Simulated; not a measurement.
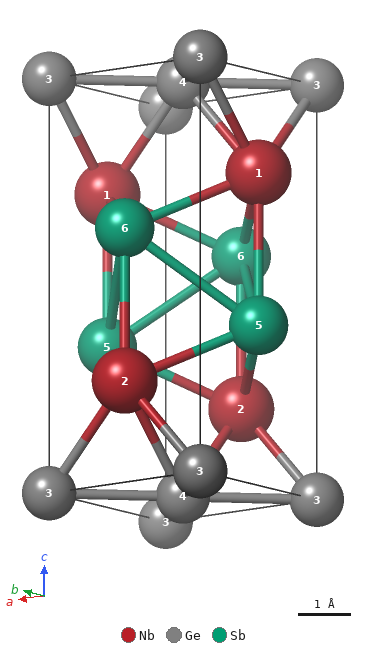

Reference structure: a symmetric starting cell of NbGeSb. The picture is a ball-and-stick view of the cell of the calculation, seen from a free direction.

Theory: DFT LDA, scalar-relativistic, plane waves, PAW. (plane-wave cutoff 420 eV; k-point mesh 10 × 10 × 6; occupations gaussian; smearing width 0.1 eV; no spin polarisation)

The variant: All lengths are scaled by −2.0 % (volume −5.9 %), the atoms keeping their fractional coordinates. No relaxation follows. The starting cell wasn't computed here and needn't be at equilibrium, so the pressure needn't be due to the change alone.

Input
```yaml
crystal:
  lattice:
    - [3.6604930245, 0.0, 0.0]
    - [0.0, 3.6604930245, 0.0]
    - [0.0, 0.0, 8.0925968659]
  atoms:
    - { symbol: Nb, position: [0.0, 0.5, 0.75486466] }
    - { symbol: Nb, position: [0.5, 0.0, 0.24513534] }
    - { symbol: Ge, position: [0.0, 0.0, 0.0] }
    - { symbol: Ge, position: [0.5, 0.5, 0.0] }
    - { symbol: Sb, position: [0.0, 0.5, 0.38642181] }
    - { symbol: Sb, position: [0.5, 0.0, 0.61357819] }
basis:
  ecutwfc: 420
kpoints:
  mp_grid: { grid: [10, 10, 6] }
hamiltonian:
  xc: lda
scf:
  occupations: { method: gaussian, width: 0.1 }
output:
  forces: true
  stress: true
  eigenvalues: true
```

Launched with:
```bash
dft run input.yaml --threads 1 --pin off --max-ram 1331MiB --backend cpu --events-out ev --progress --plain --runs-dir out
```

What does the calculation give for the changed structure?

Answer. The pressure is 1.9 GPa (not all of it need come from the change, since the unchanged cell can be under pressure at this level too). The principal stresses (compression positive) are 2.3 GPa along c and 1.7 GPa across it. The largest forces, 0.074 eV/Å, act on Nb1 and Nb2; on Nb1 it points along −c. Some distances before and after: Sb–Sb 3.240 → 3.175 Å, Nb–Sb 3.043 → 2.982 Å, Nb–Sb 2.887 → 2.830 Å, Ge–Nb 2.754 → 2.699 Å. The space group stays P4/nmm (No. 129).

Drawn alike, the variant:

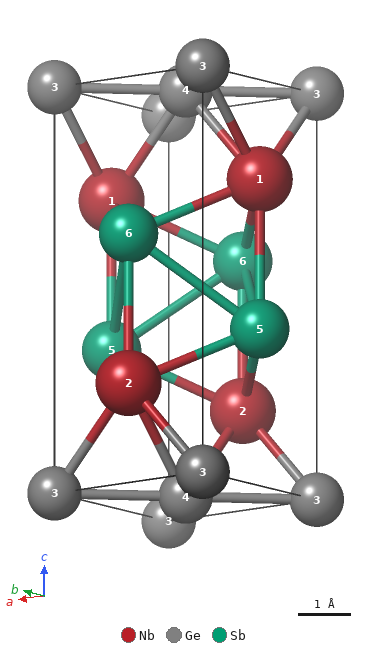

Cost: the LDA single point behind this (6 atoms in its input) took 34 s of wall time on one thread (processor not recorded). The program was a development build.
